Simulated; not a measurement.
# MgO: geometry relaxation (part 2 of 3)

The same run, continued: MgO (slab, 24 atoms in the cell); DFT PBE, scalar-relativistic, plane waves, PAW, no spin polarisation; cutoff 420 eV, 3×3×1 k-mesh, Gaussian smearing of 0.05 eV. The structure derives from an entry of the Crystallography Open Database. The input holds or restrains some coordinates. It belongs to a series of runs on one base structure; here: clean slab, lower planes held.

Geometry of the input (Å; fractional positions):
```
6.0158  0.0000  0.0000
-3.0079  5.2099  0.0000
0.0000  0.0000  22.1399
O  0.1667  0.3333  0.3613
O  0.1667  0.8333  0.3613
O  0.6667  0.3333  0.3613
O  0.6667  0.8333  0.3613
Mg 0.3333  0.1667  0.4168
Mg 0.3333  0.6667  0.4168
Mg 0.8333  0.1667  0.4168
Mg 0.8333  0.6667  0.4168
O  0.5000  0.5000  0.4723
O  0.5000  0.0000  0.4723
O  -0.0000  0.5000  0.4723
O  0.0000  0.0000  0.4723
Mg 0.6667  0.3333  0.5277
Mg 0.6667  0.8333  0.5277
Mg 0.1667  0.3333  0.5277
Mg 0.1667  0.8333  0.5277
O  0.8333  0.6667  0.5832
O  0.8333  0.1667  0.5832
O  0.3333  0.6667  0.5832
O  0.3333  0.1667  0.5832
Mg -0.0000  0.5000  0.6387
Mg 0.0000  0.0000  0.6387
Mg 0.5000  0.5000  0.6387
Mg 0.5000  0.0000  0.6387
```

### What the program printed, continued
```
SCF iter   1: F=—  HF=-29907.909224 eV  |F-HF|=—  |Δ(HF+E_count)|=         —  Δρ=4.75e-3  dr2=1.25e0  ethr=6.62e-4  p=0.928 e·Å  D=2.42e-1 V/Å  ΔV_dip=-5.36 eV  dr2_dipole=5.95e-1  V_vac-E_F(+/−)=4.64/10.00 eV  ⟨swp⟩=1.3  Hψ=1003  notcnv=0  defer=46
efield: sawtooth ramp at fractional position 0.9800 (handed on by an earlier solve), width 0.0400; the density the first Hamiltonian is built on has a dipole p = 0.928 e·Å; the dipole correction subtracts the counter field D = 2.42e-1 V/Å, which shifts the + side's vacuum level by -5.36 eV against the − side's; the planar-averaged density in the ramp window peaks in size at 6.1e-6 e/Å³
preconditioner: auto → LDOS  [insulator: Δε(μ)=0.083 eV  Ē_g=12.332 eV  σ=0.050 eV  W_gap=0.75  n_scr=122 (ndim 8)  ℏωp=13.8 eV  f_vac=0.577  D(μ)=23.44/eV (n_scr^D=178)  ε∞_Penn≈2.3  β→1.0]
SCF iter   2: F=—  HF=-29907.887055 eV  |F-HF|=—  |Δ(HF+E_count)|=   2.22e-2  Δρ=1.09e-3  dr2=9.73e-3  ethr=6.53e-4  p=0.939 e·Å  D=2.45e-1 V/Å  ΔV_dip=-5.42 eV  dr2_dipole=2.13e-3  V_vac-E_F(+/−)=4.61/10.03 eV  ⟨swp⟩=2.0  Hψ=323  notcnv=0  defer=46
SCF iter   3: F=—  HF=-29907.894366 eV  |F-HF|=—  |Δ(HF+E_count)|=   7.31e-3  Δρ=5.75e-4  dr2=5.88e-3  ethr=5.07e-6  p=0.938 e·Å  D=2.45e-1 V/Å  ΔV_dip=-5.41 eV  dr2_dipole=2.02e-3  V_vac-E_F(+/−)=4.61/10.03 eV  ⟨swp⟩=3.0  Hψ=536  notcnv=0  defer=46
SCF iter   4: F=—  HF=-29907.893775 eV  |F-HF|=—  |Δ(HF+E_count)|=   5.91e-4  Δρ=1.82e-4  dr2=2.96e-4  ethr=3.06e-6  p=0.938 e·Å  D=2.45e-1 V/Å  ΔV_dip=-5.42 eV  dr2_dipole=7.26e-6  V_vac-E_F(+/−)=4.61/10.03 eV  ⟨swp⟩=2.0  Hψ=455  notcnv=0  defer=46
SCF iter   5: F=—  HF=-29907.894031 eV  |F-HF|=—  |Δ(HF+E_count)|=   2.57e-4  Δρ=1.31e-4  dr2=1.93e-4  ethr=1.54e-7  p=0.938 e·Å  D=2.45e-1 V/Å  ΔV_dip=-5.41 eV  dr2_dipole=2.55e-5  V_vac-E_F(+/−)=4.62/10.03 eV  ⟨swp⟩=3.0  Hψ=557  notcnv=0  defer=46
SCF iter   6: F=-29907.893943 eV  HF=-29907.894019 eV  |F-HF|=7.66e-5  |Δ(HF+E_count)|=   1.20e-5  Δρ=5.05e-5  dr2=7.25e-5  ethr=5.21e-8  p=0.938 e·Å  D=2.45e-1 V/Å  ΔV_dip=-5.41 eV  dr2_dipole=2.64e-5  V_vac-E_F(+/−)=4.62/10.03 eV  ⟨swp⟩=17.0  Hψ=1883  notcnv=0
SCF 2 converged in 6 iterations: F = -29907.893943 eV  dr2 = 7.25e-5
[... from here on the iterations of each SCF are left out, up to the last one ...]
relax step   2: F+E_penalty+E_count = -29907.89394278 eV  Δ(F+E_penalty+E_count) = -2.161e-1 eV  max|allowed force component| = 8.139e-1 eV/Å  Δτ_max = 0.0441 Å  (6 SCF iters, dr2 threshold 1.00e-4 eV, accepted)
efield: sawtooth ramp at fractional position 0.9800 (handed on by an earlier solve), width 0.0400; the density the first Hamiltonian is built on has a dipole p = 0.938 e·Å; the dipole correction subtracts the counter field D = 2.45e-1 V/Å, which shifts the + side's vacuum level by -5.41 eV against the − side's; the planar-averaged density in the ramp window peaks in size at 5.3e-6 e/Å³
preconditioner: auto → LDOS  [insulator: Δε(μ)=0.093 eV  Ē_g=12.456 eV  σ=0.050 eV  W_gap=0.76  n_scr=122 (ndim 8)  ℏωp=13.8 eV  f_vac=0.577  D(μ)=14.08/eV (n_scr^D=78)  ε∞_Penn≈2.2  β→1.0]
SCF 3 converged in 12 iterations: F = -29908.079812 eV  dr2 = 1.33e-5
relax step   3: F+E_penalty+E_count = -29908.07981237 eV  Δ(F+E_penalty+E_count) = -1.859e-1 eV  max|allowed force component| = 1.433e-1 eV/Å  Δτ_max = 0.0705 Å  (12 SCF iters, dr2 threshold 4.14e-5 eV, accepted)
efield: sawtooth ramp at fractional position 0.9800 (handed on by an earlier solve), width 0.0400; the density the first Hamiltonian is built on has a dipole p = 0.953 e·Å; the dipole correction subtracts the counter field D = 2.49e-1 V/Å, which shifts the + side's vacuum level by -5.50 eV against the − side's; the planar-averaged density in the ramp window peaks in size at 4.4e-6 e/Å³
preconditioner: auto → LDOS  [insulator: Δε(μ)=0.081 eV  Ē_g=12.514 eV  σ=0.050 eV  W_gap=0.50  n_scr=122 (ndim 8)  ℏωp=13.8 eV  f_vac=0.577  D(μ)=33.37/eV (n_scr^D=290)  ε∞_Penn≈2.2  β→1.0]
SCF 4 converged in 8 iterations: F = -29908.083350 eV  dr2 = 9.73e-7
relax step   4: F+E_penalty+E_count = -29908.08335007 eV  Δ(F+E_penalty+E_count) = -3.538e-3 eV  max|allowed force component| = 4.498e-2 eV/Å  Δτ_max = 0.0322 Å  (8 SCF iters, dr2 threshold 1.28e-6 eV, accepted)
SCF iter   1: F=—  HF=-29908.085687 eV  |F-HF|=—  |Δ(HF+E_count)|=         —  Δρ=7.11e-4  dr2=2.83e-2  ethr=8.08e-4  p=0.954 e·Å  D=2.49e-1 V/Å  ΔV_dip=-5.51 eV  dr2_dipole=1.22e-2  V_vac-E_F(+/−)=4.52/10.03 eV  ⟨swp⟩=3.0  Hψ=506  notcnv=0  defer=46
efield: sawtooth ramp at fractional position 0.9800 (handed on by an earlier solve), width 0.0400; the density the first Hamiltonian is built on has a dipole p = 0.954 e·Å; the dipole correction subtracts the counter field D = 2.49e-1 V/Å, which shifts the + side's vacuum level by -5.51 eV against the − side's; the planar-averaged density in the ramp window peaks in size at 4.9e-6 e/Å³
preconditioner: auto → LDOS  [insulator: Δε(μ)=0.062 eV  Ē_g=12.466 eV  σ=0.050 eV  W_gap=0.61  n_scr=122 (ndim 8)  ℏωp=13.8 eV  f_vac=0.577  D(μ)=25.91/eV (n_scr^D=228)  ε∞_Penn≈2.2  β→1.0]
SCF iter   2: F=—  HF=-29908.084647 eV  |F-HF|=—  |Δ(HF+E_count)|=   1.04e-3  Δρ=6.74e-4  dr2=2.14e-2  ethr=1.48e-5  p=0.954 e·Å  D=2.49e-1 V/Å  ΔV_dip=-5.51 eV  dr2_dipole=9.90e-3  V_vac-E_F(+/−)=4.53/10.03 eV  ⟨swp⟩=2.0  Hψ=523  notcnv=0  defer=46
SCF iter   3: F=—  HF=-29908.084722 eV  |F-HF|=—  |Δ(HF+E_count)|=   7.49e-5  Δρ=1.43e-4  dr2=1.01e-3  ethr=1.12e-5  p=0.953 e·Å  D=2.49e-1 V/Å  ΔV_dip=-5.50 eV  dr2_dipole=4.66e-4  V_vac-E_F(+/−)=4.53/10.03 eV  ⟨swp⟩=1.7  Hψ=318  notcnv=0  defer=46
SCF iter   4: F=—  HF=-29908.084695 eV  |F-HF|=—  |Δ(HF+E_count)|=   2.71e-5  Δρ=6.87e-5  dr2=1.81e-4  ethr=5.24e-7  p=0.953 e·Å  D=2.49e-1 V/Å  ΔV_dip=-5.50 eV  dr2_dipole=7.86e-5  V_vac-E_F(+/−)=4.53/10.03 eV  ⟨swp⟩=2.0  Hψ=442  notcnv=0  defer=46
SCF iter   5: F=—  HF=-29908.084720 eV  |F-HF|=—  |Δ(HF+E_count)|=   2.54e-5  Δρ=1.56e-5  dr2=4.04e-6  ethr=9.42e-8  p=0.953 e·Å  D=2.49e-1 V/Å  ΔV_dip=-5.50 eV  dr2_dipole=1.20e-6  V_vac-E_F(+/−)=4.53/10.03 eV  ⟨swp⟩=2.0  Hψ=366  notcnv=0  defer=46
SCF iter   6: F=—  HF=-29908.084597 eV  |F-HF|=—  |Δ(HF+E_count)|=   1.23e-4  Δρ=9.01e-6  dr2=1.98e-6  ethr=2.11e-9  p=0.953 e·Å  D=2.49e-1 V/Å  ΔV_dip=-5.50 eV  dr2_dipole=4.27e-7  V_vac-E_F(+/−)=4.53/10.03 eV  ⟨swp⟩=2.3  Hψ=471  notcnv=0  defer=46
SCF iter   7: F=—  HF=-29908.084599 eV  |F-HF|=—  |Δ(HF+E_count)|=   1.91e-6  Δρ=7.16e-6  dr2=9.27e-7  ethr=1.03e-9  p=0.953 e·Å  D=2.49e-1 V/Å  ΔV_dip=-5.50 eV  dr2_dipole=1.55e-7  V_vac-E_F(+/−)=4.53/10.03 eV  ⟨swp⟩=2.0  Hψ=418  notcnv=0  defer=46
SCF iter   8: F=—  HF=-29908.084599 eV  |F-HF|=—  |Δ(HF+E_count)|=   4.40e-7  Δρ=3.89e-6  dr2=6.91e-7  ethr=4.83e-10  p=0.953 e·Å  D=2.49e-1 V/Å  ΔV_dip=-5.50 eV  dr2_dipole=3.35e-7  V_vac-E_F(+/−)=4.53/10.03 eV  ⟨swp⟩=2.0  Hψ=407  notcnv=0  defer=46
SCF iter   9: F=-29908.084600 eV  HF=-29908.084600 eV  |F-HF|=4.77e-8  |Δ(HF+E_count)|=   3.70e-7  Δρ=1.05e-6  dr2=9.60e-9  ethr=5.21e-11  p=0.953 e·Å  D=2.49e-1 V/Å  ΔV_dip=-5.50 eV  dr2_dipole=8.71e-10  V_vac-E_F(+/−)=4.53/10.03 eV  ⟨swp⟩=14.3  Hψ=1952  notcnv=0
SCF 5 converged in 9 iterations: F = -29908.084600 eV  dr2 = 9.60e-9
relax step   5: F+E_penalty+E_count = -29908.08459986 eV  Δ(F+E_penalty+E_count) = -1.250e-3 eV  max|allowed force component| = 2.039e-3 eV/Å  Δτ_max = 0.0114 Å  (9 SCF iters, accepted)
```

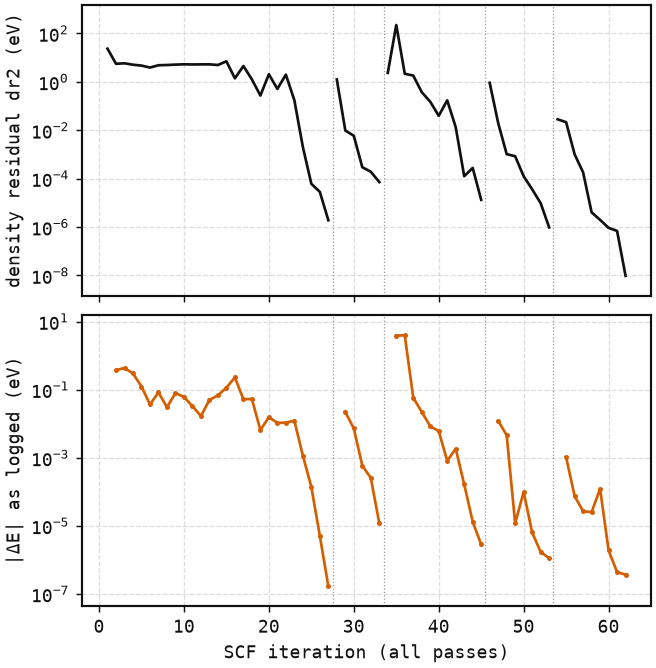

Figure 1. Convergence of the self-consistent field: density residual dr2 and size of the energy change against the SCF iteration. The dotted lines part the SCF passes of the relaxation: geometry steps, rejected trials and re-solves on a re-selected basis. The 5 passes take 6 to 27 iterations each, 62 in all.

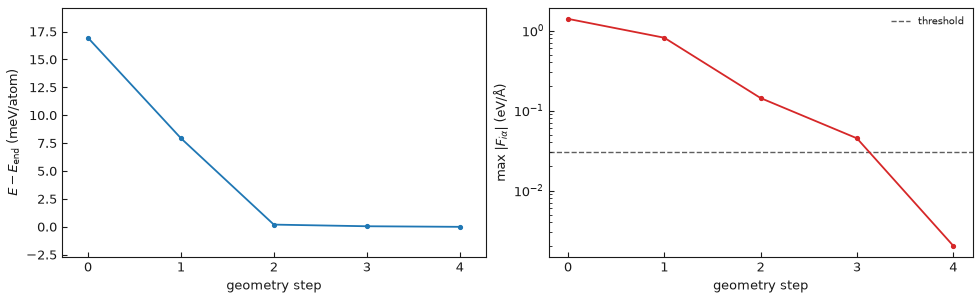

Figure 2. Progress of the restrained relaxation, step by step (the first geometry is step 0 here and step 1 in the log).

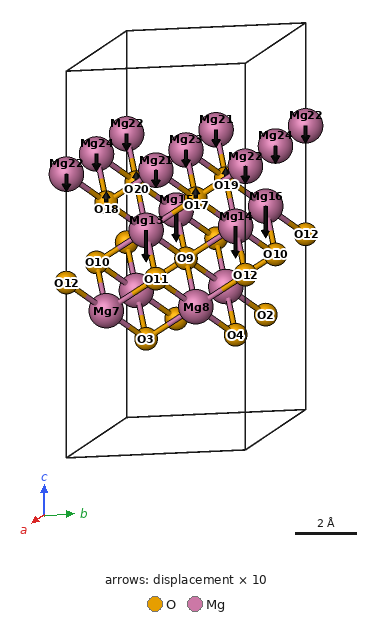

Figure 3. The starting structure with the displacements as black arrows, magnified 10 times (ball-and-stick view of the cell of the calculation, with the vacuum cut short, seen slightly off an axis). Over 4 geometry steps the energy falls by 16.9 meV per atom. Largest force component left free by the constraints: 1.4 eV/Å at the start, 0.002 eV/Å at the end. The largest moves, 0.11 Å, are those of Mg13, Mg14, Mg15 and Mg16. By element the largest moves are Mg 0.11 Å, O 0.04 Å. The lattice vectors keep their values. Distances before and after: Mg13–O17 2.127 → 2.216 Å, O10–Mg13 2.127 → 2.065 Å. Among the angles that change: O10–Mg16–O17 180.0° → 174.4°, Mg13–O20–Mg22 180.0° → 174.6°, O17–Mg16–O19 90.0° → 85.5°. (Atoms are counted from 1 in the order of the input.)

```
SCF converged after 9 iterations
Free energy (F): -29908.084600 eV
Harris-Foulkes:  -29908.084600 eV  (|F-HF|=4.77e-8)
Internal energy: -29908.050570 eV  (E = F + TS)
E sigma→0 (E₀):  -29908.067585 eV
Entropy (-TS):   -0.034030 eV (-1.418 meV/atom)
Fermi energy:    -1.485799 eV
Dipole field:    D = 0.248551 V/Å  (p = 0.953133 e·Å, saw-weighted, corrected)
Work function:   Φ+ = 4.5285 eV   Φ− = 10.0313 eV
Levels:          The Fermi level and band energies are counted from a zero that moves with the ramp; work functions are not
--- Per-component energies (eV) ---
  E_band       = -5736.291427
  E_kinetic    = 3027.025677
  E_local      = -196784.036695  (includes V_loc(G=0)·N_el)
  E_nonlocal   = 1718.118617
  E_hartree    = 94325.260604
  E_xc         = -1243.870179
  E_vxc        = -1592.493183  (∫ρ·V_xc dr)
  E_paw        = -5397.440178  (= ΣΔE_a)
  E_vpaw       = -749.844396  (= ΣTr[D̂ρ^β])
  E_aug_tail   = 0.028938  (compensation charges beyond the density's cutoff)
  E_efield     = 0.118451  (sawtooth field / dipole correction)
  E_vefield    = -5.600324  (∫n·V_field dr)
  E_ewald      = 74446.744194
  E_smearing   = -0.034030  (= −TS)
  E_closure    = -0.000000  (closes the sum)
  Σ components = -29908.084600   (vs F -29908.084600, Δ=0.00e0)
--- Forces (eV/Å), atoms counted from 1 ---
  atom   1  O      0.00000000     0.00000000     1.48495073
  atom   2  O      0.00000000     0.00000000     1.48495073
  atom   3  O      0.00000000     0.00000000     1.48495073
  atom   4  O      0.00000000     0.00000000     1.48495073
  atom   5  Mg    -0.00000000     0.00000000    -2.86143287
  atom   6  Mg    -0.00000000     0.00000000    -2.86143287
  atom   7  Mg    -0.00000000     0.00000000    -2.86143287
  atom   8  Mg    -0.00000000     0.00000000    -2.86143287
  atom   9  O      0.00000000    -0.00000000     1.37685833
  atom  10  O      0.00000000    -0.00000000     1.37685833
  atom  11  O      0.00000000    -0.00000000     1.37685833
  atom  12  O      0.00000000    -0.00000000     1.37685833
  atom  13  Mg     0.00000000     0.00000000    -0.00158652
  atom  14  Mg     0.00000000     0.00000000    -0.00158652
  atom  15  Mg     0.00000000     0.00000000    -0.00158652
  atom  16  Mg     0.00000000     0.00000000    -0.00158652
  atom  17  O     -0.00000000    -0.00000000     0.00203865
  atom  18  O     -0.00000000    -0.00000000     0.00203865
  atom  19  O     -0.00000000    -0.00000000     0.00203865
  atom  20  O     -0.00000000    -0.00000000     0.00203865
  atom  21  Mg     0.00000000     0.00000000    -0.00082855
  atom  22  Mg     0.00000000     0.00000000    -0.00082855
  atom  23  Mg     0.00000000     0.00000000    -0.00082855
  atom  24  Mg     0.00000000     0.00000000    -0.00082855
  max |Σ_I F_I| component: 9.01e-7 eV/Å
--- Band table (eV) ---
  k-point 0: bands = ["-77.5521", "-77.5473", "-77.5473", "-77.5473", "-76.5866", "-76.5816", "-76.5816", "-76.5816", "-74.6768", "-74.6718", "-74.6718", "-74.6718", "-44.3418", "-44.3418", "-44.3418", "-44.3030", "-44.3009", "-44.3009", "-44.3009", "-44.2940", "-44.2940", "-44.2940", "-44.2884", "-44.2884", "-43.3722", "-43.3722", "-43.3722", "-43.3574", "-43.3463", "-43.3463", "-43.3463", "-43.3283", "-43.3283", "-43.3283", "-43.3154", "-43.3154", "-41.4659", "-41.4659", "-41.4659", "-41.4340", "-41.4229", "-41.4229", "-41.4229", "-41.4221", "-41.4221", "-41.4221", "-41.4092", "-41.4092", "-21.2849", "-20.4507", "-20.4507", "-20.4507", "-20.1924", "-19.4947", "-19.4947", "-19.4947", "-17.1601", "-16.5984", "-16.5984", "-16.5984", "-8.5538", "-8.5538", "-8.5538", "-8.2588", "-7.7135", "-7.7135", "-7.7135", "-6.2923", "-6.2923", "-6.2923", "-6.0312", "-5.6714", "-5.6714", "-5.6714", "-5.3827", "-5.3827", "-5.3827", "-5.0228", "-5.0228", "-4.7353", "-4.7353", "-4.7353", "-4.0991", "-4.0991", "-3.4107", "-3.4107", "-3.4107", "-3.3936", "-2.1006", "-1.7103", "-1.7103", "-1.7103", "-1.5414", "-1.5414", "-1.5414", "-1.0493", "-1.0493", "0.2770", "0.2770", "0.2770", "1.1315", "1.4575", "1.4575", "1.4575", "2.6389", "3.2968", "4.4976", "4.7019", "4.7019", "4.7019", "5.3072", "5.3072", "5.3072", "6.2842", "6.2842", "6.2842", "6.5384", "6.6082", "7.0652", "7.0652"]
```

A run of the PBE relaxation behind this (24 atoms in its input) took 46 s on 4 threads of Arm Neoverse V1, with a peak memory of 1.3 GiB. Command: `dft run input.yaml --threads 4 --pin off --max-ram 10240MiB --backend cpu --events-out ev --progress --plain --runs-dir out`. The host was shared, so the time is rough. The program was a development build.
